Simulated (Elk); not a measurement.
**TiMo: 6 runs along one coordinate**

System: TiMo (2 atoms in the cell).
Method: Kohn-Sham DFT of a periodic cell, PBE, APW+lo converged, no spin polarisation (Elk 11.2.3 (patched build)).

The 6 runs differ only in the geometry, by an even scaling of the cell at fixed fractional positions. The structure derives from a Materials Project entry.

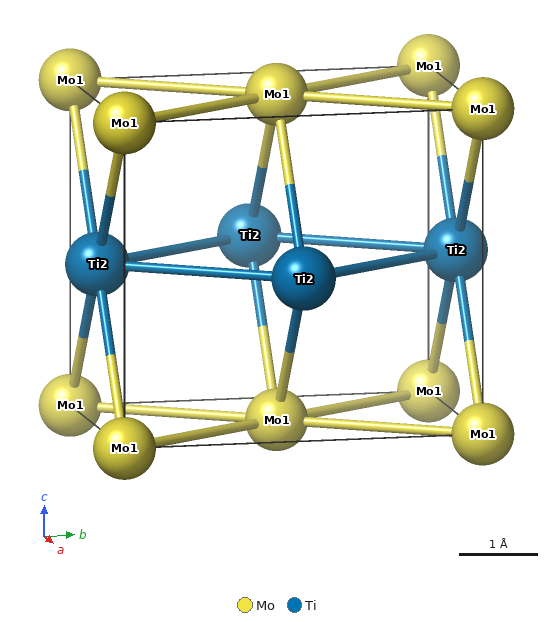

Figure 1. The structure of run 4 (ball-and-stick view of the cell 2 times as large as that of the calculation, set on its symmetry axes, seen slightly off an axis; atoms are numbered from 1 in the order of the input). An atom can appear more than once, as a periodic image.

## Input file (elk.in) of run 4
```
tasks
  0

xctype
  20

rgkmax
  10.0

gmaxvr
  20.0

lmaxapw
  10

lmaxo
  10

nrmtscf
  1.5

nxlo
  2

lorbcnd
  .true.

nempty
  8

epspot
  1e-06

epsengy
  1e-05

maxscl
  120

stype
  3

swidth
  0.001837466

tforce
  .true.

sppath
  './'

avec
  3.03135836436 -4.49009366002 0.00000000000
  3.03135836436 4.49009366002 0.00000000000
  0.00000000000 0.00000000000 8.08589770901

atoms
  2
  'Mo.in'
  1
  0.0000000000 0.0000000000 0.0000000000   0.000 0.000 0.000
  'Ti.in'
  1
  0.5000000000 0.5000000000 0.5000000000   0.000 0.000 0.000

ngridk
  10 10 6
```

## Species file Mo.in of run 4
```
 'Mo'                                       : spsymb
 'molybdenum'                               : spname
  -42.0000                                  : spzn
   174887.9214                              : spmass
  0.308607E-06    2.4400    48.6428    600    : rminsp, rmt, rmaxsp, nrmt
  15                                        : nstsp
   1   0   1   2.00000  T                   : nsp, lsp, ksp, occsp, spcore
   2   0   1   2.00000  T
   2   1   1   2.00000  T
   2   1   2   4.00000  T
   3   0   1   2.00000  T
   3   1   1   2.00000  T
   3   1   2   4.00000  T
   3   2   2   4.00000  T
   3   2   3   6.00000  T
   4   0   1   2.00000  F
   4   1   1   2.00000  F
   4   1   2   4.00000  F
   4   2   2   3.00000  F
   4   2   3   2.00000  F
   5   0   1   1.00000  F
   1                                        : apword
    0.1500   0  F                           : apwe0, apwdm, apwve
   0                                        : nlx
   6                                        : nlorb
   0   2                                    : lorbl, lorbord
    0.1500   0  F                           : lorbe0, lorbdm, lorbve
    0.1500   1  F
   1   2                                    : lorbl, lorbord
    0.1500   0  F                           : lorbe0, lorbdm, lorbve
    0.1500   1  F
   2   2                                    : lorbl, lorbord
    0.1500   0  F                           : lorbe0, lorbdm, lorbve
    0.1500   1  F
   0   2                                    : lorbl, lorbord
    0.1500   0  F                           : lorbe0, lorbdm, lorbve
   -2.3643   0  T
   1   2                                    : lorbl, lorbord
    0.1500   0  F                           : lorbe0, lorbdm, lorbve
   -1.3863   0  T
   2   2                                    : lorbl, lorbord
    0.1500   0  F                           : lorbe0, lorbdm, lorbve
   -0.1404   0  T
```

## Species file Ti.in of run 4
```
 'Ti'                                       : spsymb
 'titanium'                                 : spname
  -22.0000                                  : spzn
   87256.20317                              : spmass
  0.426401E-06    2.2600    49.1981    500    : rminsp, rmt, rmaxsp, nrmt
   9                                        : nstsp
   1   0   1   2.00000  T                   : nsp, lsp, ksp, occsp, spcore
   2   0   1   2.00000  T
   2   1   1   2.00000  T
   2   1   2   4.00000  T
   3   0   1   2.00000  F
   3   1   1   2.00000  F
   3   1   2   4.00000  F
   3   2   2   2.00000  F
   4   0   1   2.00000  F
   1                                        : apword
    0.1500   0  F                           : apwe0, apwdm, apwve
   0                                        : nlx
   5                                        : nlorb
   0   2                                    : lorbl, lorbord
    0.1500   0  F                           : lorbe0, lorbdm, lorbve
    0.1500   1  F
   1   2                                    : lorbl, lorbord
    0.1500   0  F                           : lorbe0, lorbdm, lorbve
    0.1500   1  F
   2   2                                    : lorbl, lorbord
    0.1500   0  F                           : lorbe0, lorbdm, lorbve
    0.1500   1  F
   0   2                                    : lorbl, lorbord
    0.1500   0  F                           : lorbe0, lorbdm, lorbve
   -2.2872   0  T
   1   2                                    : lorbl, lorbord
    0.1500   0  F                           : lorbe0, lorbdm, lorbve
   -1.4164   0  T
```

Command:
```bash
OMP_NUM_THREADS=2 elk
```

Lattice vectors (Å) and fractional positions of run 4:
```
   1.604126   -2.376055    0.000000
   1.604126    2.376055    0.000000
   0.000000    0.000000    4.278873
Mo  0.000000  0.000000  0.000000
Ti  0.500000  0.500000  0.500000
```

Run 2 differs from it as follows:
```diff
-  3.03135836436 -4.49009366002 0.00000000000
-  3.03135836436 4.49009366002 0.00000000000
-  0.00000000000 0.00000000000 8.08589770901
+  2.97071485829 -4.40026758546 0.00000000000
+  2.97071485829 4.40026758546 0.00000000000
+  0.00000000000 0.00000000000 7.92413617235
```

## Results, with one run withheld

```tsv
run	volume per atom (Å³)	free energy per atom, from the lowest run given (meV)
1	15.030	29.81
2	15.350	?
3	15.669	0.00
4	16.309	0.85
5	16.629	11.04
6	16.948	26.96
```

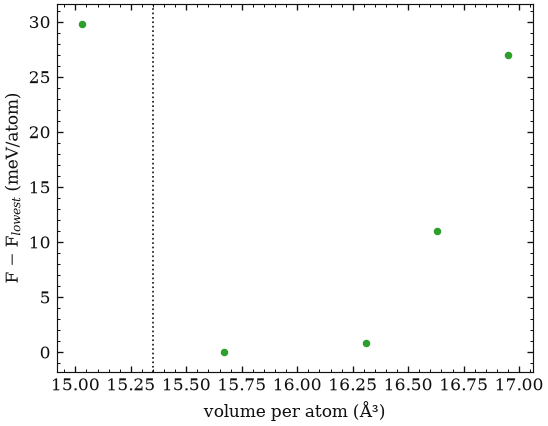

Figure 2. Free energy per atom of the runs given; the dotted line marks run 2.

Estimate the energy of run 2 from the others.

A cubic polynomial in V^(−2/3) (the Birch–Murnaghan form), fitted to the 5 runs given, misses them by at most 0.01 meV per atom. With x = V^(−2/3) − 0.15689 Å⁻², it reads F = −2.5319 − 1312.2 x + 7.894e+05 x² − 5.1545e+05 x³ (meV per atom). At run 2 it gives 10.68 meV per atom, and the run itself gives 10.69. The fit has its minimum at 15.965 Å³ per atom, where V d²F/dV² gives 175 GPa. Cell shape and fractional positions are held, so this is the stiffness under even scaling; the relaxed bulk modulus wasn't computed.

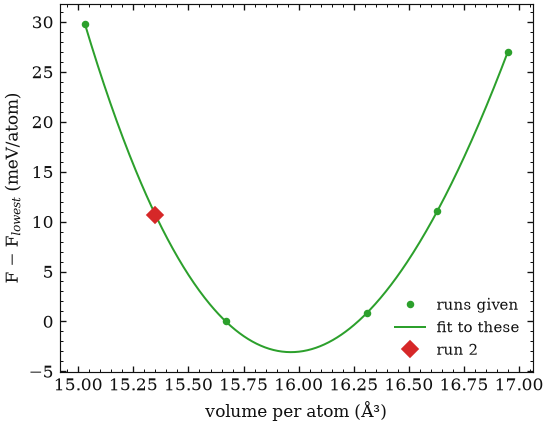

Figure 3. The fit and the withheld run.

## End of the output (run 2)
```
[...]

Charges :
 core                        :    38.00000000
 valence                     :    26.00000000
 interstitial                :    3.606331478
 muffin-tins (core leakage)
  species : 1 (Mo)
   atom 1                    :    40.16607594     ( -0.9106617682E-08)
  species : 2 (Ti)
   atom 1                    :    20.22759259     ( -0.7436444704E-06)
 total in muffin-tins        :    60.39366852
 total calculated charge     :    64.00000378
 total charge                :    64.00000000
 error                       :   0.3775393367E-05

┌──────────────────────────────┐
│ Self-consistent loop stopped │
└──────────────────────────────┘

Wrote STATE.OUT

Warning : forces can be off the total's slope at a low rgkmax or by a GGA

Forces :
 species :    1 (Mo)
  atom :    1
   Hellmann-Feynman          :     0.00000000    0.00000000    0.00000000
   IBS                       :     0.00000000    0.00000000    0.00000000
   total force               :     0.00000000    0.00000000    0.00000000
   total magnitude           :     0.00000000
 species :    2 (Ti)
  atom :    1
   Hellmann-Feynman          :     0.00000000    0.00000000    0.00000000
   IBS                       :     0.00000000    0.00000000    0.00000000
   total force               :     0.00000000    0.00000000    0.00000000
   total magnitude           :     0.00000000
```

The program warns: forces can be off the total's slope: 2 to 8 per cent in diamond at rgkmax 7 and under, 4e-4 Ha/bohr in iron by PBE: check them with a larger rgkmax.

Time and hardware: 6 timed runs behind this (PBE equation of state; inputs of 2 atoms) took 3 to 3.2 min of wall time each (median 3.1 min), on 2 threads of Arm Neoverse V2. The hosts were shared with other jobs, which can slow a run.
